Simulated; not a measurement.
## Electronic structure of Al$_{2}$Cu in real space

```yaml
crystal:
  lattice:
    - [4.08421, 0.00000, 0.00000]
    - [0.00000, 0.00000, -2.84589]
    - [0.00000, 4.08421, 0.00000]
  atoms:
    - { symbol: Al, position: [0.50249, 0.50000, 0.00260] }
    - { symbol: Al, position: [0.96369, 0.50000, 0.48891] }
    - { symbol: Cu, position: [0.01436, 0.00000, 0.00361] }
```

Space group Pm; a point of a scan over the structure, not its minimum; a cell that goes back to a database of computed crystals (as listed there, or changed since), not necessarily the ambient phase; not relaxed (largest force 0.7 eV/Å); computed without spin polarisation; PAW files of the earlier set (soft_1).

Computed with DFT PBEsol, scalar-relativistic, plane waves, PAW.

Core electrons are frozen (PAW), and the valence fields are smoothed inside the atomic spheres.

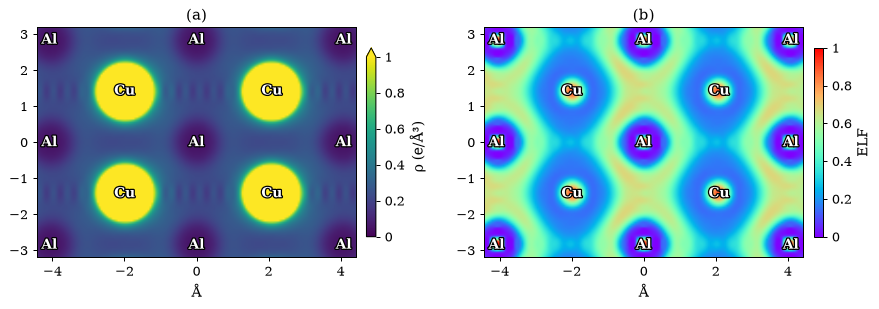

Figure 1. (a) valence electron density; (b) ELF on the (001) plane of the conventional cell.

Describe what can be read from this map.

The section cuts through Al and Cu sites. Al–Cu (2.45 Å): ρ is about 0.33 e/Å³ halfway; the ELF peaks at about 0.65 between the atoms. Al–Cu (2.53 Å): ρ at the midpoint is about 0.29 e/Å³; the ELF peaks at about 0.60 between the atoms. Al–Al (2.85 Å): the density is about 0.22 e/Å³ at the midpoint; the ELF peaks at about 0.65 between the atoms. Between the atoms the lowest density in this plane is 0.17 e/Å³. The features right at Cu lie inside the PAW spheres, where the map follows smoothed inner orbitals and isn't to be read closely.

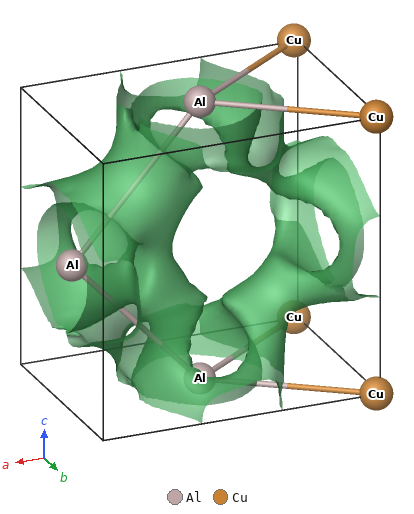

Figure 2. Isosurface of the ELF at 0.55 (green), seen at an oblique angle. Core shells and regions of very low density are left out. Sticks mark near contacts.

What do the ELF domains correspond to?

At this value the surface marks out one network that runs through the whole crystal, counted in one cell of 3 atoms. Any copies at cell faces, edges or corners count once. Along the contacts the grid gives the following. Al–Al (2.74 Å): the ELF peaks at about 0.75 between the atoms.

Does the calculation give a band gap?

It is gapless in this calculation (a metal or semimetal).

Cost: the PBEsol single point behind this (3 atoms in its input) took 61 s (wall time) on 2 threads of Arm Neoverse N1, with a peak memory of 0.7 GiB. The command was `dft run input.yaml --threads 2 --pin off --max-ram 4096MiB --backend cpu --events-out ev --progress --plain --runs-dir out`. The host was shared, and the program was a development build.
